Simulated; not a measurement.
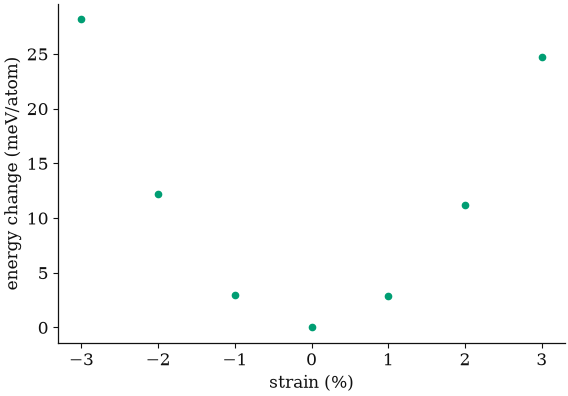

The figure shows the energy change against strain.

Computed with an electronic-structure code: energy, stress and cell of a relaxed crystal along a series of strains, atoms and what the cell freedom names relaxed within the symmetry; plane waves with PAW datasets, Γ-centred k mesh; energies extrapolated to zero smearing. Level: PBEsol, no spin polarisation.

For which of these solids was it computed?
A. WSe₂, P6_3/mmc (No. 194), 20.4 Å³/atom, strain kind biaxial ab
B. SnO, P4/nmm (No. 129), 17.2 Å³/atom, strain kind shear ca
C. CoSi₂, Fm-3m (No. 225), 12.5 Å³/atom, strain kind biaxial ab

A, WSe₂: energy change from 0.00 meV/atom to 28.17 meV/atom. The others give: CoSi₂, energy change from 0.00 meV/atom to 37.66 meV/atom; SnO, energy change from 0.00 meV/atom to 21.84 meV/atom.

For CoSi₂, limits of the calculation: given cell holds a small stress on this mesh; no spin polarisation, a magnetic state may lie lower.

Time and hardware: 20 timed runs behind this (inputs of 4 to 6 atoms) took 12 s to 4.2 min of wall time each (median 2 min), on one thread of various AMD EPYC, Arm Neoverse and Intel Xeon processors. The hosts were shared, so the times are rough. The program was a development build.
